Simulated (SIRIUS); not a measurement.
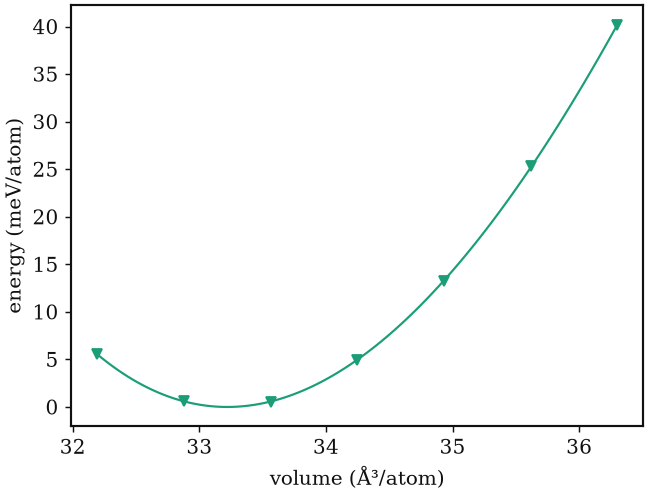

Plotted: energy against volume.

Computed with SIRIUS 7.12.0: all-electron LAPW DFT, no spin polarisation; energies at scaled volumes of the given cell, shape and fractions fixed, counted from the fit's minimum, third-order Birch-Murnaghan fit. Level: PBEsol.

Question: For which of these solids was it computed?
A. Bi₂Te₂Se, R-3m (No. 166)
B. CdS, P3m1 (No. 156)
C. Ti, P6_3/mmc (No. 194)

Answer: A, Bi₂Te₂Se: energy from 0.56 meV/atom to 40.17 meV/atom, V0 33.22 Å³/atom, B0 52.9 GPa. The others give: Ti, energy from 0.52 meV/atom to 72.51 meV/atom, V0 16.73 Å³/atom, B0 121 GPa; CdS, energy from 0.42 meV/atom to 48.36 meV/atom, V0 43.3 Å³/atom, B0 32.3 GPa.

For Bi₂Te₂Se, limits of the calculation: spin-orbit coupling left out, heavy elements; the atomic fractions, and in a volume scan the shape, are frozen while scaling, which makes layered, chain and framework solids too stiff.

For CdS, limits of the calculation: the atomic fractions, and in a volume scan the shape, are frozen while scaling, which makes layered, chain and framework solids too stiff.

For Ti, limits of the calculation: the atomic fractions, and in a volume scan the shape, are frozen while scaling, which makes layered, chain and framework solids too stiff.

Time and hardware: 3 timed runs behind this (PBEsol equation of state; inputs of 2 to 5 atoms) took 4.9 to 29 min of wall time each, on 1 to 2 threads of AMD EPYC 9R45 (Zen 5) or Arm Neoverse V2. The hosts were shared with other jobs, which can slow a run.
